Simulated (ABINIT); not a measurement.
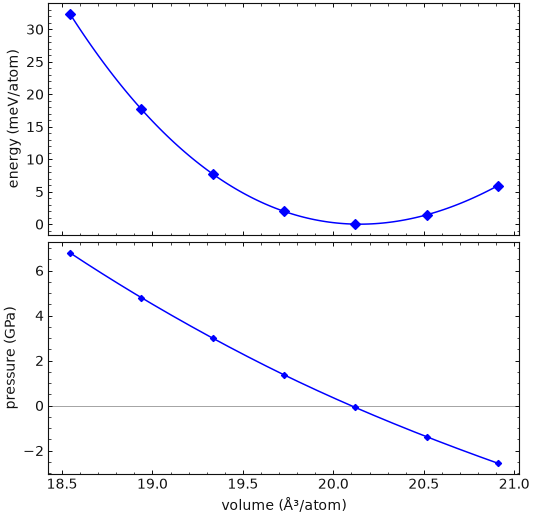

**Figure.** Energy and pressure against volume for ZnS, space group F-43m (No. 216).

A third-order Birch–Murnaghan fit gives V0 = 20.15 Å³/atom, B0 = 70.1 GPa and B′ = 4.4. The energy is 32.41 meV/atom at volume 18.54 Å³/atom and 5.93 meV/atom at 20.91 Å³/atom; the lowest computed point is at volume 20.12 Å³/atom (0.01 meV/atom), and no other minimum shows. The pressure falls from 6.79 GPa at volume 18.54 Å³/atom to −2.56 GPa at 20.91 Å³/atom, and changes sign near 20.10 Å³/atom.

Calculation (ABINIT 10.8.3): plane-wave DFT, no spin polarisation; energies at scaled volumes of the given cell, shape and fractions fixed, counted from the fit's minimum, third-order Birch-Murnaghan fit. Level: PBE.

- k mesh: 9×9×9
- occupations: Fermi–Dirac
- smearing width: 0.05 eV
- potentials: JTH PAW PBE v2.0
- wave cutoff: 598.7 eV
- program settings: ecut fine grid 1197.3 eV

Cell as given: a = 3.821 Å, b = 3.821 Å, c = 3.821 Å, α = 60.00°, β = 60.00°, γ = 60.00°; 2 atoms.

Caveats: pressures at fixed basis lie under the slope of the energies.

The PBE equation of state behind this (2 atoms in its input) needed 5.2 min on one thread of Arm Neoverse V1. Launch command: `abinit run.abi > log 2>&1`. The host was shared, so the time is rough.
